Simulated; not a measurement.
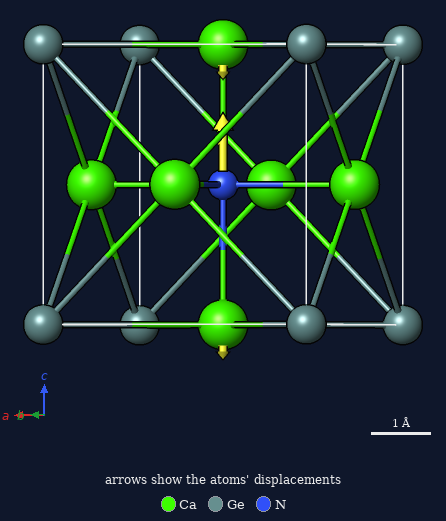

One vibrational mode of crystalline Ca₃GeN at the zone centre. The yellow arrows give the relative displacements of the atoms. The picture is a ball-and-stick view of the cell of the calculation, seen from a free direction.

Computed with an electronic-structure code, DFT PBE, scalar-relativistic, plane waves, PAW.

The input:
```yaml
crystal:
  lattice:
    - [4.8198452304, 0.0, 0.0]
    - [0.0, 4.8198452304, 0.0]
    - [0.0, 0.0, 4.8198452304]
  atoms:
    - { symbol: Ca, position: [0.0, 0.5, 0.5] }
    - { symbol: Ca, position: [0.5, 0.0, 0.5] }
    - { symbol: Ca, position: [0.5, 0.5, 0.0] }
    - { symbol: Ge, position: [0.0, 0.0, 0.0] }
    - { symbol: "N", position: [0.5, 0.5, 0.5] }
basis:
  ecutwfc: 420
kpoints:
  mp_grid: { grid: [8, 8, 8] }
hamiltonian:
  xc: pbe
scf:
  occupations: { method: fermi_dirac, width: 0.15 }
output:
  eigenvalues: true
phonons:
  method: dfpt
  eigenvectors: true
  qmesh: [2, 2, 2]
  temperatures: { t_max: 1000, t_step: 100 }
  qpath:
    path:
      - [[0.0, 0.0, 0.0], [0.0, 0.5, 0.0], [0.5, 0.5, 0.0], [0.0, 0.0, 0.0], [0.5, 0.5, 0.5], [0.0, 0.5, 0.0]]
      - [[0.5, 0.5, 0.5], [0.5, 0.5, 0.0]]
    npoints: 8
```

Launched with:
```bash
dft run input.yaml --threads 1 --pin off --max-ram 2560MiB --backend cpu --events-out ev --progress --plain --runs-dir out
```

The frequencies depend somewhat on the k-mesh and the smearing.

Question: Describe the mode and give its frequency.

Answer: This is the T₁u mode (triply degenerate; one member of the set is drawn) at 327 cm⁻¹, the highest optical level, infrared-active by symmetry. The Ge atoms hardly move; it stretches short Ca–N bonds (2.41 Å); the kinetic energy is shared as N 84 %, Ca 16 %. In this calculation the crystal has no gap, so free carriers would screen its infrared response.

Time and hardware: the PBE phonon run behind this took 6.8 min of wall time on one thread of AMD EPYC 9R45 (Zen 5), with a peak memory of 1.4 GiB. The host was shared with other jobs. The program was a development build.
